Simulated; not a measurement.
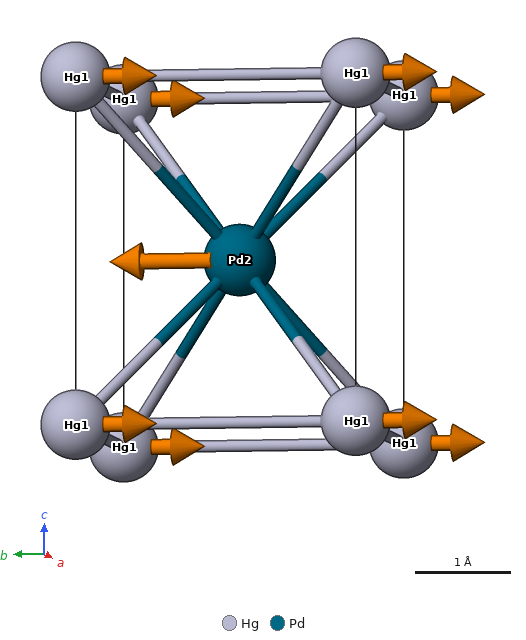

The lowest optical mode of crystalline HgPd, space group P4/mmm (No. 123), at the zone centre. The orange arrows give the relative displacements of the atoms. Style: ball-and-stick. Shown: the cell of the calculation, from a free direction.

All numbers below come from an electronic-structure code, DFT LDA, scalar-relativistic, plane waves, PAW. (plane-wave cutoff 420 eV; k-point mesh 14 × 14 × 12; occupations fermi dirac; smearing width 0.15 eV; no spin polarisation)

The frequencies depend somewhat on the k-mesh and the smearing.

Question: Is this crystal at a minimum with respect to the drawn distortion?

Answer: Yes: this softest mode has a real frequency, and so have all others here. That speaks for this wave vector alone: the rest of the zone isn't judged here. This is the E_u mode (doubly degenerate; one member of the set is drawn) at 132 cm⁻¹, the lowest optical level, infrared-active by symmetry. The Pd sublattice moves against the Hg sublattice, along b; the kinetic energy is shared as Pd 65 %, Hg 35 %. In this calculation the crystal has no gap, so free carriers would screen its infrared response.

A run of the LDA phonon calculation behind this took 1.8 min of wall time on one thread of Arm Neoverse V2, with a peak memory of 1.1 GiB. Launch command: `dft run input.yaml --threads 1 --pin off --max-ram 3072MiB --backend cpu --events-out ev --progress --plain --runs-dir out`. The host was shared, so the time is rough. The program was a development build.
